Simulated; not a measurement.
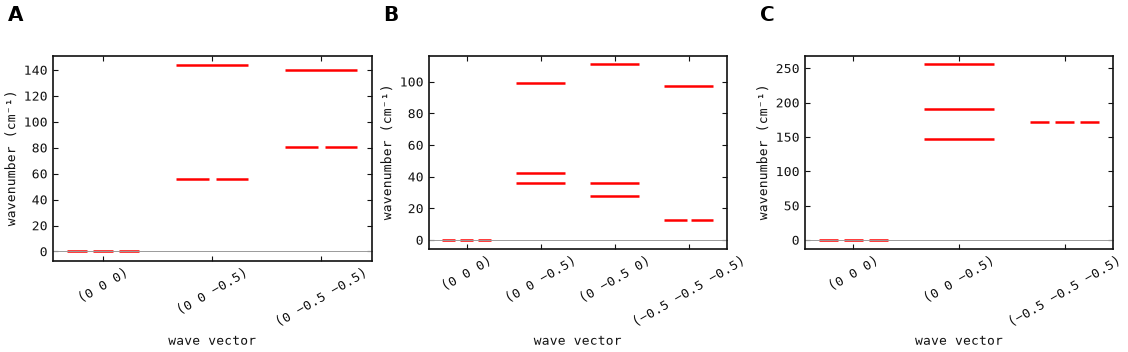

Each panel shows the phonon frequencies at several wave vectors (in fractions of the reciprocal vectors of the given cell) for one of these solids: Au, Fm-3m (No. 225), 17.4 Å³/atom; Mo, Im-3m (No. 229), 15.6 Å³/atom; Sn, I4/mmm (No. 139), 26.0 Å³/atom.

Computed with an electronic-structure code: harmonic phonon frequencies at the irreducible points of a q mesh with atoms at rest in the given cell, q in fractions of the reciprocal cell vectors, no long-range term at q = 0, imaginary frequencies are negative, the first points where there are many; plane waves with PAW datasets. Level: PBEsol, no spin polarisation.

Which panel belongs to which solid?

Answer. A is Au (modes from 0.0 to 143.8 cm⁻¹); B is Sn (modes from 0.0 to 110.9 cm⁻¹); C is Mo (modes from 0.0 to 255.6 cm⁻¹).

For Au, limits of the calculation: metal sensitive to the k mesh.

For Mo, limits of the calculation: levels loosely converged; metal sensitive to the k mesh.

For Sn, limits of the calculation: levels loosely converged; metal sensitive to the k mesh; vibrations at or below zero.

Timing: 3 timed runs behind this (PBEsol phonon) took 34 s to 4 min of wall time each, on one thread of various AMD EPYC and Intel Xeon processors. Launch command: `dft run input.yaml --threads 1 --pin off --max-ram 3072MiB --backend cpu --events-out ev --progress --plain --runs-dir out`. The hosts were shared, so the times are rough. The program was a development build.
